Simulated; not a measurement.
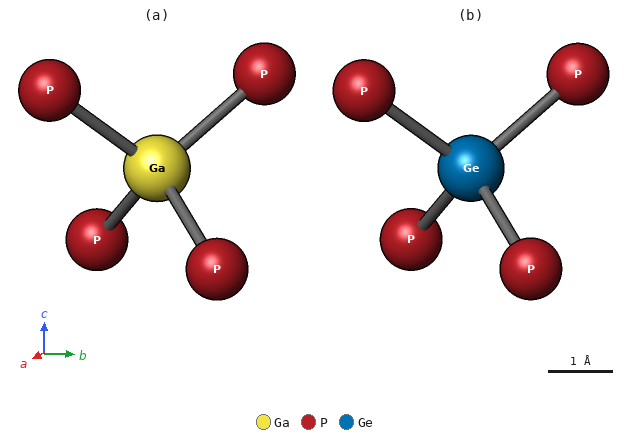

Left: perfect GaP. Right: the same region with one point defect, after relaxing the atoms in a supercell of 32 sites. A ball-and-stick model of the atoms within 3.8 Å of one point, seen slightly off an axis.

Level of theory: DFT PBE, scalar-relativistic, plane waves, PAW. Set-up: plane-wave cutoff 420 eV; k-point mesh 2 × 2 × 2; occupations gaussian; smearing width 0.01 eV; mesh shifted by (0.5, 0.5, 0.5); no spin polarisation. The cell is small and the k-mesh coarse, so the numbers are rough. A uniform background neutralises the charged cell. The axes drawn are those of the host's conventional cell.

### Which defect is it?

A gallium atom is replaced by germanium.

The charge state of the cell is +1.

### What does the relaxation do around it?

In the host the Ga atom has 4 P at 2.38 Å; the Ge atom ends with 4 P at 2.38 Å. Of the host's atoms, a gallium atom moves furthest from its site, by 0.03 Å.

Wall-clock times with 32 atoms in the input, where recorded: PBE single point, 14 s; PBE relaxation, 43 s. They ran on 4 threads of Arm Neoverse V1. Each time covers all that its run computed. The machines were shared with other jobs. The program was a development build.
